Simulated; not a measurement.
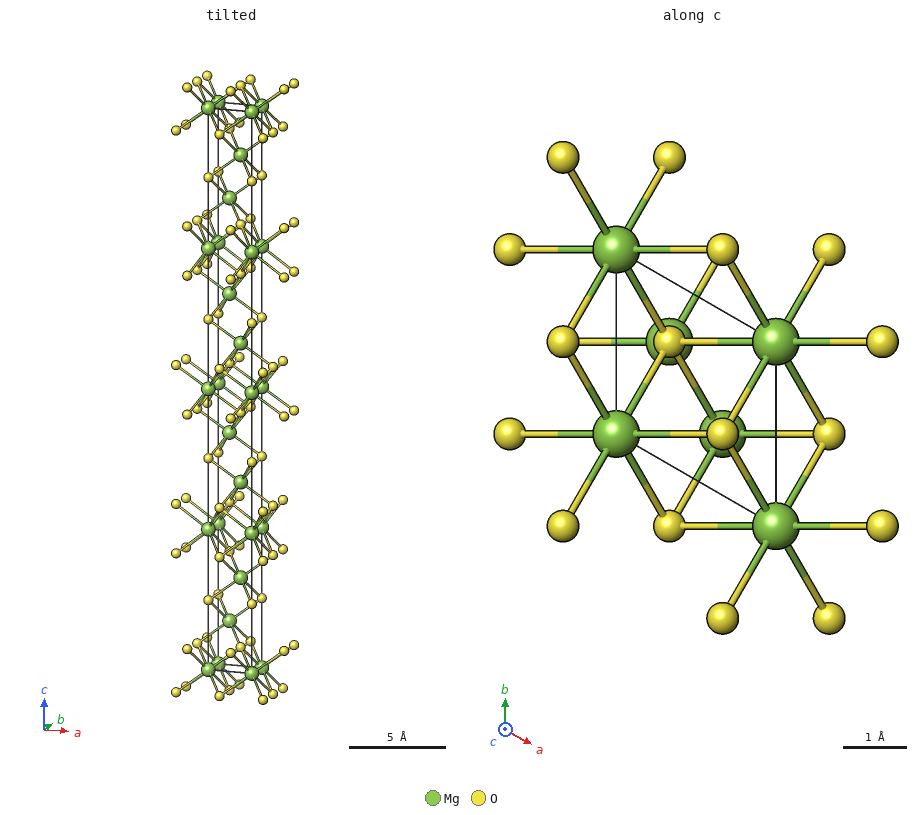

The crystal in a ball-and-stick representation, seen slightly off an axis and along the c axis. The conventional unit cell is outlined; an atom on or near a face, edge or corner is repeated at each equivalent position. Some neighbours outside the box are added.

MgO, space group P6_3/mmc (No. 194), a = 2.965 Å, b = 2.965 Å, c = 29.459 Å, α = 90.00°, β = 90.00°, γ = 120.00°. Starting structure: a structure listed in the Materials Project. Earlier steps of the study may have refined or changed the cell and positions. It was run through an electronic-structure code as a DFT input.

This one geometry was computed with an electronic-structure code (DFT, plane waves, PAW) at four levels of theory: r2SCAN, PBE0, HSE06 and PBE. It was relaxed beforehand with r2SCAN.

Question: Which level gives the highest pressure at this volume, and what does that say about its equilibrium volume?

Answer: Highest: PBE (5.6 GPa), which points to the largest equilibrium volume. Lowest, with the smallest volume: r2SCAN (0.0 GPa), PBE0 (-0.3 GPa) and HSE06 (-0.4 GPa). Levels within 0.5 GPa of each other can't be told apart.

Question: How does the band gap change with the level of theory?

Answer: PBE: a gap of 4.34 eV, indirect, though the smallest direct gap is only 7 meV larger; r2SCAN: a gap of 5.17 eV, indirect, though the smallest direct gap is only 7 meV larger; HSE06: a gap of 6.02 eV, indirect, though the smallest direct gap is only 10 meV larger; PBE0: a gap of 6.76 eV, indirect, though the smallest direct gap is only 9 meV larger.

Question: Collect the results in a table.

Answer:
| level | cutoff (eV) | k-mesh of the run's cell | gap (eV) | pressure (GPa) |
| --- | --- | --- | --- | --- |
| r2SCAN | 500 | 12×12×2 | 5.17 | 0.0 |
| PBE0 | 420 | 6×6×1 | 6.76 | -0.3 |
| HSE06 | 420 | 6×6×1 | 6.02 | -0.4 |
| PBE | 420 | 12×12×2 | 4.34 | 5.6 |

Gaps are taken on the k-mesh, the band path or extra points of each run.

Wall-clock times with 24 atoms in the input: PBE band structure, 4.2 s; r2SCAN single point, 4.5 s; PBE0 single point, 45 s; HSE06 single point, 49 s. They ran on one NVIDIA H100 GPU, with 4 threads of AMD EPYC 7R13 (Zen 3). The times give a sense of scale, and aren't a controlled comparison. The hosts were shared, so the times are rough. The program was a development build.
